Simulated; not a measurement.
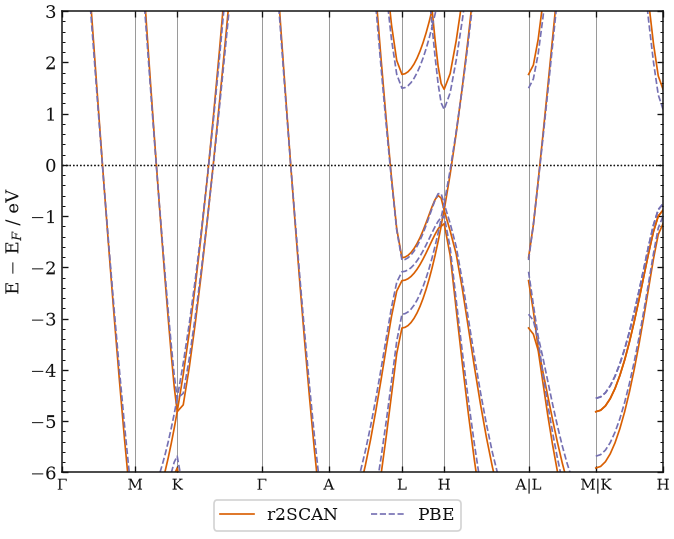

Band structures of Si, space group P6/mmm, 1 atom in the cell (a = 2.621 Å, c = 2.466 Å (hexagonal axes)), by two methods on the same cell. Each is counted from its own Fermi level.

### What changes from one method to the other?

Both give a metal. Levels within 1 eV of the Fermi level in either run differ by 0.07 eV on average and by 0.15 eV at most (at H). Filled levels 1 to 5 eV under it lie 0.16 eV higher on average in PBE than in r2SCAN.

Settings. r2SCAN: built-in PAW, no spin polarisation, no spin-orbit coupling, 12×12×11 k mesh, 500 eV cutoff, Fermi-Dirac smearing of 0.05 eV. PBE: built-in PAW, no spin polarisation, no spin-orbit coupling, 12×12×11 k mesh, 420 eV cutoff, Fermi-Dirac smearing of 0.05 eV.

Bands are joined in order of energy. This isn't the form of Si at room conditions, which is diamond. r2SCAN: the PAW data sets were made with another functional.

Wall-clock times: PBE band structure, 1.3 s on 2 threads of Arm Neoverse V1; r2SCAN band structure, 2 s on 2 threads of Intel Xeon Platinum 8259CL (Skylake/Cascade Lake). This isn't a like-for-like benchmark. The hosts were shared, and the program was a development build.
